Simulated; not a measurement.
A series of calculations on NbRu

## 1. Relaxation

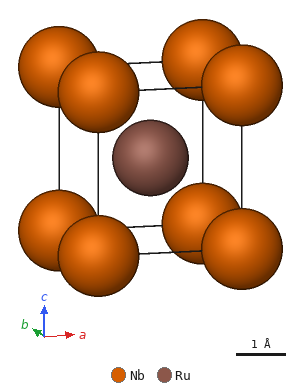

This is the input geometry for a relaxation of solid NbRu (set up in P4/mmm). Style: spheres-only. Shown: the cell of the calculation, slightly off an axis.

Case: relaxed at -3 GPa.

All numbers below come from DFT PBEsol, scalar-relativistic, plane waves, PAW.

Input file:
```yaml
crystal:
  lattice:
    - [3.0540931551, 0.0, 0.0]
    - [0.0, 3.0540931551, 0.0]
    - [0.0, 0.0, 3.4141458902]
  atoms:
    - { symbol: Nb, position: [0.0, 0.0, 0.0] }
    - { symbol: Ru, position: [0.5, 0.5, 0.5] }
basis:
  ecutwfc: 420
kpoints:
  mp_grid: { grid: [14, 14, 12] }
hamiltonian:
  xc: pbesol
scf:
  occupations: { method: gaussian, width: 0.1 }
output:
  forces: true
  stress: true
  eigenvalues: true
relax:
  adjacent_minimum: "off"
  f_tol: 0.008
  max_steps: 50
  cell: { stress_tol: 0.08, p_target: -3.0 }
```

Run as
```bash
dft run input.yaml --threads 1 --pin off --max-ram 2560MiB --backend cpu --events-out ev --progress --plain --runs-dir out
```

### Where does the relaxation end?

The atoms keep their places relative to the cell (all moves are under 0.005 Å). Cell: a = b 3.054 → 3.037 Å (−0.5 %), c 3.414 → 3.396 Å (−0.5 %). Volume −1.6 %. Some distances before and after: Nb1–Nb1 3.054 → 3.037 Å, Ru2–Ru2 3.054 → 3.037 Å, Nb1–Ru2 2.753 → 2.738 Å. The space group stays P4/mmm (No. 123). The energy falls by 15.8 meV per cell of the calculation in 2 accepted moves (4 points after the start). With the target pressure of -3 GPa, the enthalpy E + pV changes by −6.2 meV per cell of the calculation. All forces vanish by symmetry, so only the cell relaxes. The pressure goes from −6.80 to −2.99 GPa. The line search rejected the trial step at point 1 of the run, counted from 0. The SCF was repeated once at an unchanged geometry on a basis and grid sized afresh for the cell, which shifted the energy by 0.1 meV per cell of the calculation at most. The run took 45 s on 1 thread of Arm Neoverse V1 (shared host), peak memory 0.43 GiB.

## 2. Relaxation

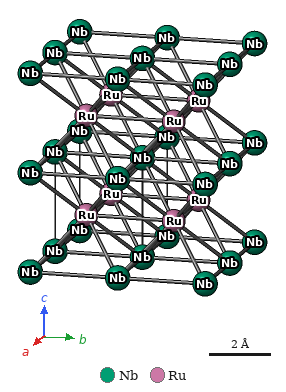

This is the input geometry for a relaxation of solid NbRu (set up in P4/mmm). The picture is a ball-and-stick view of the cell of the calculation, repeated 2 × 2 × 2 with one cell outlined, seen slightly off an axis.

Level of theory: DFT PBEsol, scalar-relativistic, plane waves, PAW.

Input file:
```yaml
crystal:
  lattice:
    - [3.0, 0.0, 0.0]
    - [0.0, 3.0, 0.0]
    - [0.0, 0.0, 3.38]
  atoms:
    - { symbol: Nb, position: [0.0, 0.0, 0.0] }
    - { symbol: Ru, position: [0.5, 0.5, 0.5] }
basis:
  ecutwfc: 420
kpoints:
  mp_grid: { grid: [14, 14, 12] }
hamiltonian:
  xc: pbesol
scf:
  occupations: { method: gaussian, width: 0.1 }
output:
  forces: true
  stress: true
  eigenvalues: true
  write_density: true
  write_potential: true
  elf: true
  volumetric_format: npy
relax:
  adjacent_minimum: "off"
  f_tol: 0.005
  max_steps: 80
  cell: { stress_tol: 0.05 }
```

Command:
```bash
dft run input.yaml --threads 1 --pin off --max-ram 2560MiB --backend cpu --events-out ev --progress --plain --runs-dir out
```

What does the optimiser find from here?

The atoms keep their places relative to the cell (all moves are under 0.005 Å). Cell: a = b 3.000 → 3.025 Å (+0.8 %), c 3.380 → 3.382 Å (+0.1 %). Volume +1.8 %. Some distances before and after: Nb1–Nb1 3.000 → 3.025 Å, Ru2–Ru2 3.000 → 3.025 Å, Nb1–Ru2 2.712 → 2.727 Å. The space group stays P4/mmm (No. 123). Over 2 accepted moves (4 points after the start) the energy falls by 8.2 meV per cell of the calculation. All forces vanish by symmetry, so only the cell relaxes. The pressure goes from 4.63 to −0.01 GPa. The line search rejected the trial step at point 1 of the run, counted from 0. At 1 point the geometry stayed and the basis and grid were re-selected for the new cell (energy shift of 0.1 meV per cell of the calculation at most each time).

Step by step:

```json
{"step": "0", "E − E(0), meV/atom": "0.00", "pressure, GPa": "4.63", "volume, Å³/atom": "15.210", "note": ""}
{"step": "1", "E − E(0), meV/atom": "7.79", "pressure, GPa": "-7.38", "volume, Å³/atom": "15.964", "note": "rejected"}
{"step": "2", "E − E(0), meV/atom": "-4.05", "pressure, GPa": "-0.21", "volume, Å³/atom": "15.492", "note": ""}
{"step": "3", "E − E(0), meV/atom": "-4.06", "pressure, GPa": "0.00", "volume, Å³/atom": "15.479", "note": ""}
{"step": "4", "E − E(0), meV/atom": "-4.12", "pressure, GPa": "-0.01", "volume, Å³/atom": "15.479", "note": "same geometry, new basis"}
```

After the run, drawn alike:

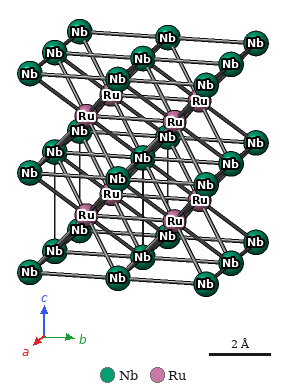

## 3. Series

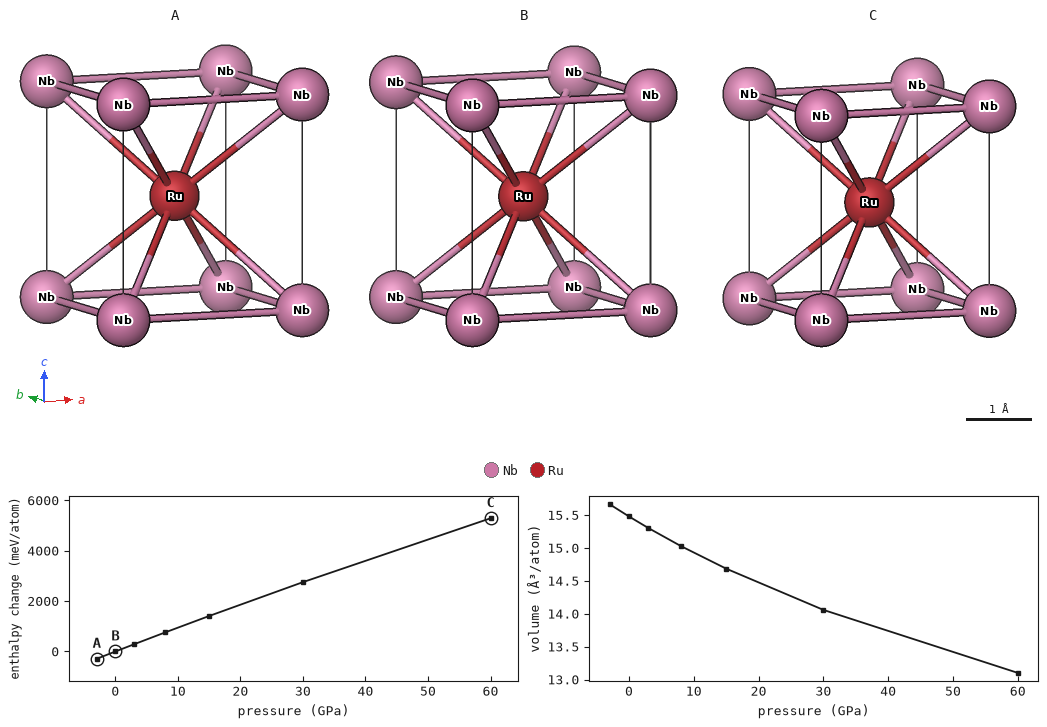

Members of a series of calculations on crystalline NbRu (set up in P4/mmm), marked on the first curve. Style: ball-and-stick. Shown: the cell of the calculation, slightly off an axis.

Theory: DFT PBEsol, scalar-relativistic, plane waves, PAW. Settings: plane-wave cutoff 420 eV; occupations gaussian; smearing width 0.1 eV; no spin polarisation. The k-mesh is chosen for each cell (14×14×12, 14×14×14).

Describe the series.

The structure is relaxed at several pressures. A (pressure −3.0 GPa): enthalpy change −292 meV/atom, volume 15.67 Å³ per atom. B (pressure 0.0 GPa): enthalpy change 0.0 meV/atom, volume 15.48 Å³ per atom. C (pressure 60.0 GPa): enthalpy change 5292 meV/atom, volume 13.10 Å³ per atom. The rest compares A with C. The drawn cell changes as follows: a = b 3.037 → 2.853 Å (−6.1 %), c 3.396 → 3.219 Å (−5.2 %); the volume changes by −16.4 %. Some distances before and after: Nb–Nb 3.037 → 2.853 Å, Ru–Ru 3.037 → 2.853 Å, Nb–Ru 2.738 → 2.581 Å.
